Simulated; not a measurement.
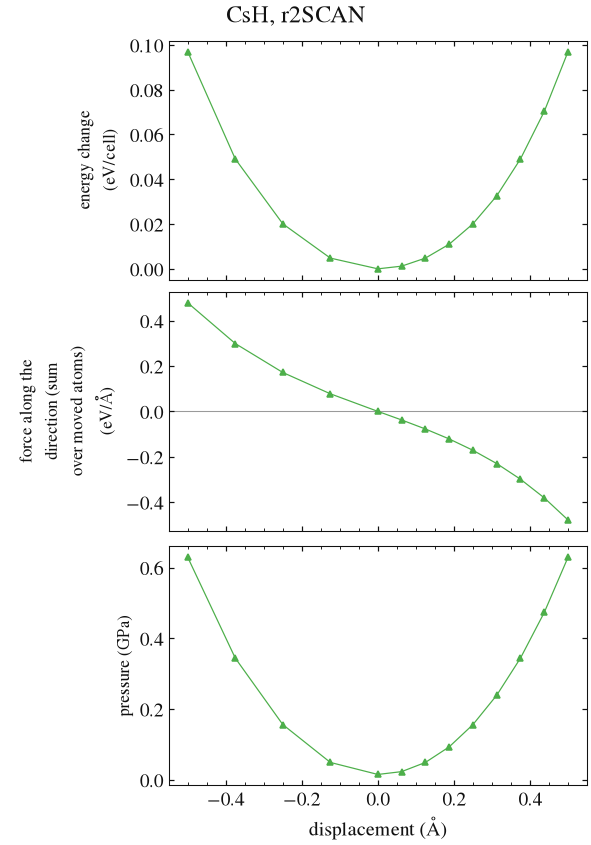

How it was computed, with an electronic-structure code: all atoms of one element of a crystal moved along a line, all else fixed, by plane-wave density functional theory with PAW datasets, free energies less that of the undisturbed cell, pressure positive in compression; scalar-relativistic. Level: r2SCAN, no spin polarisation.

wave cutoff 500 eV; k mesh 6×6×6; occupations Gaussian; smearing width 0.05 eV; k shift (0, 0, 0) (mesh steps); start as given; moved element Cs; direction (0, 0, 1) (Cartesian unit vector).

Starting cell:
```xyz
2
Lattice="0.0000 3.1880 3.1880 3.1880 0.0000 3.1880 3.1880 3.1880 0.0000" Properties=species:S:1:pos:R:3 pbc="T T T"
Cs    0.0000    0.0000    0.0000
H     3.1880    3.1880    3.1880
```

Caption: Energy change, force along the direction (sum over moved atoms) and pressure against displacement for CsH, space group Fm-3m (No. 225).

The points at displacement −0.375, −0.125, 0.25 and 0.5 follow from computed ones by symmetry.

The energy rises on both sides of the starting structure, which is therefore the lowest of these points. The energy change is 0.0970 eV/cell at displacement −0.5000 Å and 0.0970 eV/cell at 0.5000 Å; the lowest computed point is at displacement 0.0000 Å (0.0000 eV/cell). The force along the direction (sum over moved atoms) falls from 0.4788 eV/Å at displacement −0.5000 Å to −0.4788 eV/Å at 0.5000 Å, and changes sign near 0.00 Å. The pressure goes from 0.629 GPa at displacement −0.5000 Å to 0.629 GPa at 0.5000 Å, not monotonically, with a low of 0.015 GPa at 0.0000 Å. The harmonic force constant k (E = k x²/2 near the start) is 0.599 eV/Å².

Note: reference crystal is not relaxed.

Cost: 9 of the runs behind this (r2SCAN single point; inputs of 2 atoms) needed 3.8 to 5.9 s of wall time each (median 3.9 s), on one thread of Arm Neoverse V1 (where recorded). Launch command of the longest: `dft run input.yaml --threads 1 --pin off --max-ram 2560MiB --backend cpu --events-out ev --progress --plain --runs-dir out`. Some hosts were shared with other jobs. The program was a development build.
